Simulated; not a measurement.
System: BN, space group F-43m (No. 216).

Input file:
```
crystal:
  lattice:
    - [0.0, 1.729762927, 1.729762927]
    - [1.729762927, 0.0, 1.729762927]
    - [1.729762927, 1.729762927, 0.0]
  atoms:
    - { symbol: B, position: [0.0, 0.0, 0.0] }
    - { symbol: "N", position: [0.75, 0.75, 0.75] }
basis:
  ecutwfc: 420
kpoints:
  mp_grid: { grid: [12, 12, 12] }
hamiltonian:
  xc: lda
scf:
  occupations: { method: fixed }
output:
  eigenvalues: true
phonons:
  method: dfpt
  dielectric: true
  rigid_motions: translations
  eigenvectors: true
```

Launched with:
```bash
dft run input.yaml --threads 1 --pin off --max-ram 3072MiB --backend cpu --events-out ev --progress --plain --runs-dir out
```

How it was computed, with an electronic-structure code: optical phonons of an insulator on the approach to the zone centre along x, y and z with the field of polar modes, imaginary frequencies are negative; plane waves with PAW datasets. Level: LDA, no spin polarisation.

- wave cutoff: 420 eV
- k mesh: 12×12×12
- occupations: fixed
- pressure: 50 GPa

What does the calculation give for the polar optical modes, transverse and longitudinal, approaching the zone centre along x?

The transverse (TO, twofold) lines lie at 1210.2 and the longitudinal (LO) ones at 1430.2 cm⁻¹, the same along x, y and z by the cubic symmetry.

```
at  frequency (cm⁻¹)  degeneracy  dipole strength ((D/Å)²/amu)
 x            1210.2           2                          25.3
 x            1430.2           1                          12.6
```

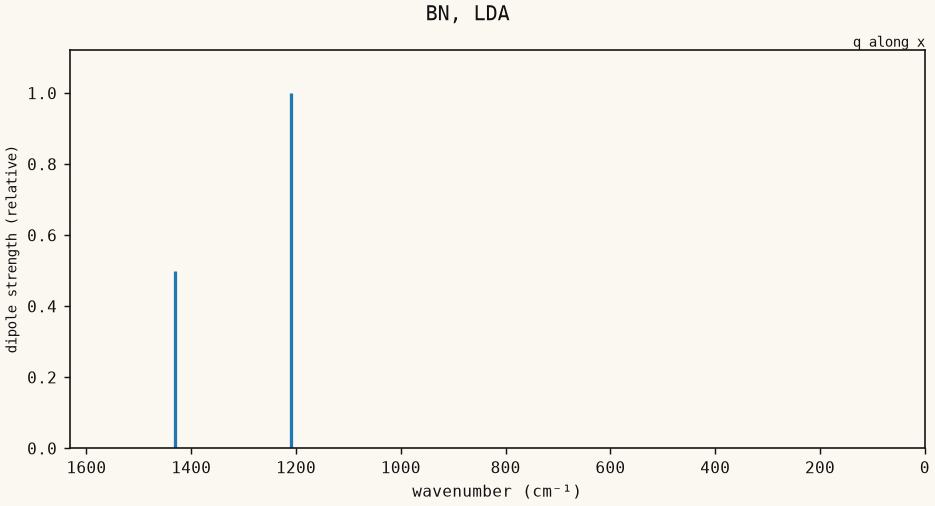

The spectrum is scaled to its strongest line.

Cost: a run of the LDA phonon calculation behind this took 19 s of wall time on one thread of Arm Neoverse N1, with a peak memory of 0.35 GiB. The host was shared with other jobs. The program was a development build.
